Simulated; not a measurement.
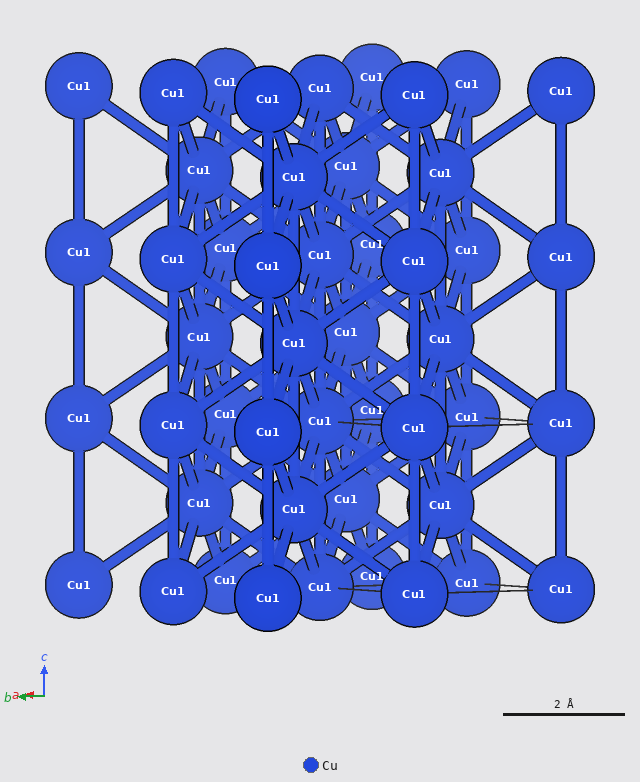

Figure 1. The structure as given in the input (ball-and-stick view of the cell 2 times as large as that of the calculation, set on its symmetry axes, repeated 2 × 2 × 3, seen at an oblique angle; atoms are numbered from 1 in the order of the input).

## Cu: a changed input and its effect

System: Cu (1 atom in the cell).
Method of run 1: DFT PBE, scalar-relativistic, plane waves, PAW, no spin polarisation.

The structure derives from a Materials Project entry. Text and figures count atoms from 1; the logs count them from 0 in places.

## The input, run 1
```yaml
crystal:
  lattice:
    - [-1.44279332, 1.44279332, 1.37608145]
    - [1.44279332, -1.44279332, 1.37608145]
    - [1.44279332, 1.44279332, -1.37608145]
  atoms:
    - { symbol: Cu, position: [0.0, 0.0, 0.0] }
basis:
  ecutwfc: 420
kpoints:
  mp_grid: { grid: [8, 8, 8] }
hamiltonian:
  xc: pbe
scf:
  occupations: { method: gaussian, width: 0.1 }
output:
  forces: true
  stress: true
  eigenvalues: true
```

Command:
```bash
dft run input.yaml --threads 1 --pin off --max-ram 2560MiB --backend cpu --events-out ev --progress --plain --runs-dir out
```

Hardware: 1 thread of AMD EPYC (Zen 3), 189 GiB of memory available, shared host.

## Output, shortened to warnings, some set-up lines, iterations and results (run 1)
```
Basis set: ecut = 420 eV, 225 PW (Γ), exchange–correlation on 36×36×36 points (8 copies of the dense FFT grid, shifted against one another)
Symmetry: 16 space group operations
k-points: 59 of 512
Initial density: superposition of atomic densities (neutral atoms: chi_scale 0, normalization atom), corrected by the library's trained network
[...]
SCF iter   1: F=—  HF=-6625.090069 eV  |F-HF|=—  |Δ(HF+E_count)|=         —  Δρ=1.84e-3  dr2=1.32e-4  ethr=1.77e-3  ⟨swp⟩=5.4  Hψ=4126  notcnv=0
SCF iter   2: F=—  HF=-6625.090186 eV  |F-HF|=—  |Δ(HF+E_count)|=   1.17e-4  Δρ=7.42e-4  dr2=1.16e-5  ethr=6.93e-7  ⟨swp⟩=2.3  Hψ=1798  notcnv=0
SCF iter   3: F=—  HF=-6625.090199 eV  |F-HF|=—  |Δ(HF+E_count)|=   1.32e-5  Δρ=3.55e-4  dr2=6.14e-6  ethr=6.10e-8  ⟨swp⟩=2.1  Hψ=1239  notcnv=0
SCF iter   4: F=-6625.090199 eV  HF=-6625.090199 eV  |F-HF|=2.88e-8  |Δ(HF+E_count)|=   1.83e-7  Δρ=1.32e-5  dr2=5.50e-9  ethr=3.23e-8  ⟨swp⟩=2.8  Hψ=1147  notcnv=0
SCF iter   5: F=-6625.090199 eV  HF=-6625.090199 eV  |F-HF|=4.67e-10  |Δ(HF+E_count)|=   9.52e-9  Δρ=4.48e-6  dr2=6.02e-10  ethr=2.90e-11  ⟨swp⟩=2.0  Hψ=1365  notcnv=0
SCF iter   6: F=-6625.090199 eV  HF=-6625.090199 eV  |F-HF|=1.09e-11  |Δ(HF+E_count)|=  7.79e-10  Δρ=2.88e-7  dr2=3.17e-12  ethr=3.17e-12  ⟨swp⟩=2.4  Hψ=2652  notcnv=0
SCF 1 converged in 6 iterations: F = -6625.090199 eV  dr2 = 3.17e-12
SCF converged after 6 iterations
Free energy (F): -6625.090199 eV
Harris-Foulkes:  -6625.090199 eV  (|F-HF|=1.09e-11)
Internal energy: -6625.085089 eV  (E = F + TS)
E sigma→0 (E₀):  -6625.087644 eV
Entropy (-TS):   -0.005110 eV (-5.110 meV/atom)
Fermi energy:    17.524459 eV
--- Per-component energies (eV) ---
  E_band       = -348.528448
  E_kinetic    = 300.323224
  E_local      = -3994.001116  (includes V_loc(G=0)·N_el)
  E_nonlocal   = 389.516610
  E_hartree    = 1761.311035
  E_xc         = -89.849613
  E_vxc        = -115.972510  (∫ρ·V_xc dr)
  E_paw        = -1662.450856  (= ΣΔE_a)
  E_vpaw       = -451.016896  (= ΣTr[D̂ρ^β])
  E_aug_tail   = 0.000278  (compensation charges beyond the density's cutoff)
  E_ewald      = -3329.934651
  E_smearing   = -0.005110  (= −TS)
  E_closure    = 0.000000  (closes the sum)
  Σ components = -6625.090199   (vs F -6625.090199, Δ=0.00e0)
--- Forces (eV/Å), atoms counted from 1 ---
  atom   1  Cu     0.00000000     0.00000000    -0.00000000
  max |Σ_I F_I| component: 9.86e-32 eV/Å
--- Stress (GPa, compression-positive) ---
        7.310265      -0.000000       0.000000
       -0.000000       7.310265       0.000000
        0.000000       0.000000       7.827548
  P = ⅓ Tr σ = 7.4827 GPa (74.827 kbar)
```

Run 2 used a changed input.

## The two runs side by side

| quantity | run 1 | run 2 |
| --- | --- | --- |
| outcome | converged | converged |
| free energy per atom (eV) | −6625.0902 | −6625.1253 |
| energy per atom, smearing taken to zero (eV) | −6625.0876 | −6625.1242 |
| gap on the mesh (eV) | 0.00 | 0.00 |
| pressure (GPa) | 7.48 | 7.29 |
| largest force (eV/Å) | 0.000 | 0.000 |
| SCF iterations | 6 | 6 |
| irreducible k-points | 59 | 641 |
| plane waves at Γ | 225 | 225 |
| wall time (shared host) | 2 s | 17 s |

Which change of the input explains these differences?

The change (lines with − go, lines with + come):
```diff
-  mp_grid: { grid: [8, 8, 8] }
+  mp_grid: { grid: [20, 20, 20] }
+  populations: true
```

The free energy of run 2 is 35.1 meV per atom lower, which measures how much it depends on this numerical setting. The pressure goes from 7.48 to 7.29 GPa. The number of SCF iterations is the same. The irreducible k-points go from 59 to 641.

## Output, shortened to warnings, some set-up lines, iterations and results (run 2)
```
Basis set: ecut = 420 eV, 225 PW (Γ), exchange–correlation on 36×36×36 points (8 copies of the dense FFT grid, shifted against one another)
Symmetry: 16 space group operations
k-points: 641 of 8000
Initial density: superposition of atomic densities (neutral atoms: chi_scale 0, normalization atom), corrected by the library's trained network
[...]
SCF iter   1: F=—  HF=-6625.125161 eV  |F-HF|=—  |Δ(HF+E_count)|=         —  Δρ=9.49e-4  dr2=2.10e-5  ethr=1.77e-3  ⟨swp⟩=5.4  Hψ=44990  notcnv=0
SCF iter   2: F=—  HF=-6625.125300 eV  |F-HF|=—  |Δ(HF+E_count)|=   1.40e-4  Δρ=4.29e-4  dr2=3.90e-6  ethr=1.10e-7  ⟨swp⟩=3.0  Hψ=22456  notcnv=0
SCF iter   3: F=—  HF=-6625.125314 eV  |F-HF|=—  |Δ(HF+E_count)|=   1.32e-5  Δρ=2.29e-4  dr2=1.16e-6  ethr=2.05e-8  ⟨swp⟩=2.0  Hψ=12222  notcnv=0
SCF iter   4: F=-6625.125318 eV  HF=-6625.125318 eV  |F-HF|=4.52e-9  |Δ(HF+E_count)|=   4.12e-6  Δρ=2.49e-5  dr2=3.33e-8  ethr=6.11e-9  ⟨swp⟩=2.0  Hψ=11927  notcnv=0
SCF iter   5: F=-6625.125318 eV  HF=-6625.125318 eV  |F-HF|=5.01e-10  |Δ(HF+E_count)|=   1.31e-8  Δρ=2.93e-6  dr2=3.69e-10  ethr=1.75e-10  ⟨swp⟩=2.2  Hψ=12095  notcnv=0
SCF iter   6: F=-6625.125318 eV  HF=-6625.125318 eV  |F-HF|=1.82e-12  |Δ(HF+E_count)|=  7.09e-11  Δρ=1.80e-7  dr2=7.79e-13  ethr=1.94e-12  ⟨swp⟩=2.1  Hψ=29566  notcnv=0
SCF 1 converged in 6 iterations: F = -6625.125318 eV  dr2 = 7.79e-13
SCF converged after 6 iterations
Free energy (F): -6625.125318 eV
Harris-Foulkes:  -6625.125318 eV  (|F-HF|=1.82e-12)
Internal energy: -6625.123110 eV  (E = F + TS)
E sigma→0 (E₀):  -6625.124214 eV
Entropy (-TS):   -0.002208 eV (-2.208 meV/atom)
Fermi energy:    17.447479 eV
--- Per-component energies (eV) ---
  E_band       = -348.428037
  E_kinetic    = 300.362365
  E_local      = -3994.214776  (includes V_loc(G=0)·N_el)
  E_nonlocal   = 389.520556
  E_hartree    = 1761.483301
  E_xc         = -89.857637
  E_vxc        = -115.982983  (∫ρ·V_xc dr)
  E_paw        = -1662.482546  (= ΣΔE_a)
  E_vpaw       = -451.080067  (= ΣTr[D̂ρ^β])
  E_aug_tail   = 0.000278  (compensation charges beyond the density's cutoff)
  E_ewald      = -3329.934651
  E_smearing   = -0.002208  (= −TS)
  E_closure    = -0.000000  (closes the sum)
  Σ components = -6625.125318   (vs F -6625.125318, Δ=0.00e0)
--- Forces (eV/Å), atoms counted from 1 ---
  atom   1  Cu     0.00000000     0.00000000    -0.00000000
  max |Σ_I F_I| component: 9.86e-32 eV/Å
--- Stress (GPa, compression-positive) ---
        7.451484      -0.000000       0.000000
       -0.000000       7.451484      -0.000000
        0.000000       0.000000       6.970343
  P = ⅓ Tr σ = 7.2911 GPa (72.911 kbar)
--- Löwdin populations: 1 site ---
  site symbol       q [e]
     0     Cu     18.8300
  spilling = 0.008948 (of n_electrons = 19.000000)
```

For run 1: The cell is under a pressure of 7.5 GPa at this level, so it is not at its equilibrium volume. For run 2: The cell is under a pressure of 7.3 GPa at this level, so it is not at its equilibrium volume.
